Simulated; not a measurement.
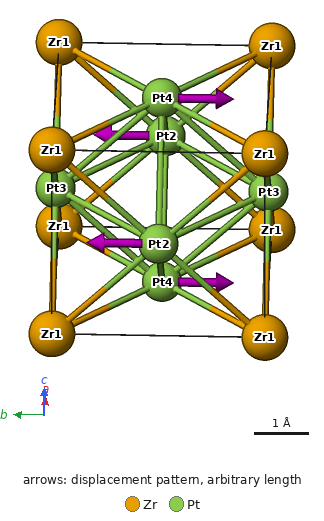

The lowest optical mode of a crystal of ZrPt₃, space group Pm-3m (No. 221), at the zone centre. The purple arrows give the relative displacements of the atoms. The picture is a ball-and-stick view of the cell of the calculation, seen from a free direction.

Theory: DFT PBEsol, scalar-relativistic, plane waves, PAW. Set-up: plane-wave cutoff 420 eV; k-point mesh 10 × 10 × 10; occupations fermi dirac; smearing width 0.15 eV; no spin polarisation.

The frequencies depend somewhat on the k-mesh and the smearing.

### Is this crystal at a minimum with respect to the drawn distortion?

Yes: this softest mode has a real frequency, and so have all others here. That speaks for this wave vector alone: the rest of the zone isn't judged here. This is the T₂u mode (triply degenerate; one member of the set is drawn) at 3.50 THz, the lowest optical level, silent by symmetry (neither infrared- nor Raman-active). The Zr atoms stay at rest; atoms of one kind move against one another, with no net shift of their sublattice.

Time and hardware: a run of the PBEsol phonon calculation behind this took 3.6 min on one thread of Arm Neoverse V2, with a peak memory of 1.8 GiB. Launch command: `dft run input.yaml --threads 1 --pin off --max-ram 3072MiB --backend cpu --events-out ev --progress --plain --runs-dir out`. The host was shared with other jobs. The program was a development build.
